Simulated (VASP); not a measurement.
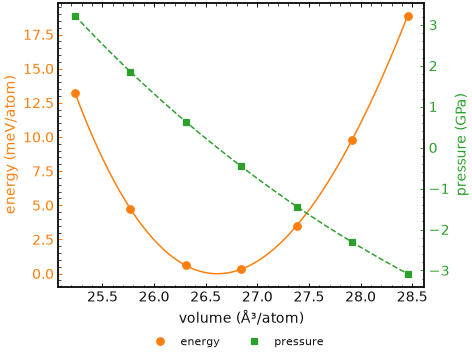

The plot gives the computed energy and pressure against volume for GaSe, space group R3m (No. 160).

Cell as given: a = 8.973 Å, b = 8.973 Å, c = 8.973 Å, α = 24.28°, β = 24.28°, γ = 24.28°; 4 atoms.

Computed with VASP 6.6.1: plane-wave DFT, no spin polarisation; energies at scaled volumes of the given cell, shape and fractions fixed, counted from the fit's minimum, third-order Birch-Murnaghan fit. Level: PBEsol.

| setting | value |
| --- | --- |
| k mesh | 8×8×8 |
| occupations | Fermi–Dirac |
| smearing width | 0.05 eV |
| potentials | VASP PAW PBE potentials, recommended |
| wave cutoff | 520 eV |

> How stiff is the solid, and where is its volume at rest?

A third-order Birch–Murnaghan fit gives V0 = 26.61 Å³/atom, B0 = 53.7 GPa and B′ = 4.6.

> What does the pressure do across the range?

It falls from 3.22 GPa at volume 25.23 Å³/atom to −3.08 GPa at 28.46 Å³/atom, and changes sign near 26.62 Å³/atom.

Note: shape and atomic fractions are frozen while scaling, which makes layered, chain and framework solids too stiff.

Wall-clock times with 4 atoms in the input: PBEsol equation of state (7 runs), 10 to 81 min each; PBEsol single point, 12 min. They ran on one MPI rank of Intel Xeon 6975P-C (Granite Rapids). Launch command: `mpirun -np 1 vasp_std > vasp.out`. This isn't a like-for-like benchmark. The hosts were shared, so the times are rough.
